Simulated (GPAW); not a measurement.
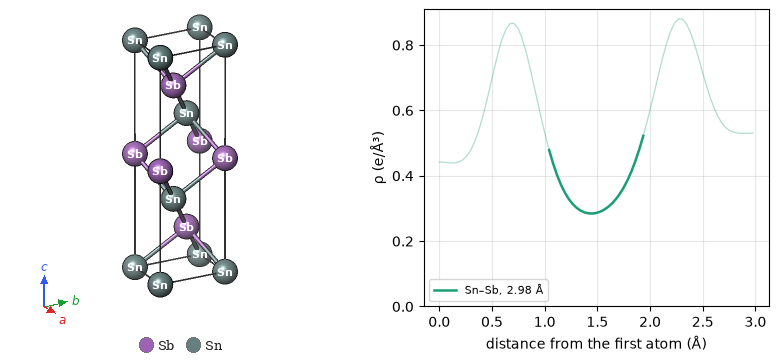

The picture shows: SnSb. Valence electron density along straight lines between neighbouring atoms. Thin, pale parts lie inside the atomic spheres. The structure is drawn too.

Space group R-3m; computed pressure about 7 GPa in this cell.

Computed with GPAW 26.7.0, GPAW Kohn-Sham DFT of a periodic cell, PBE, GPAW PAW data sets (gpaw-data 1.2.1).

The density is the valence pseudo-density of a PAW calculation; it isn't the true density close to the nuclei.

Question: What can be read from the curves?

Answer: Sn–Sb (2.98 Å): ρ at the midpoint is about 0.29 e/Å³.

Time and hardware: the GPAW run behind this (2 atoms in its input) took 54 s (wall time) on one thread of Arm Neoverse V1. The host was shared with other jobs, which can slow a run.
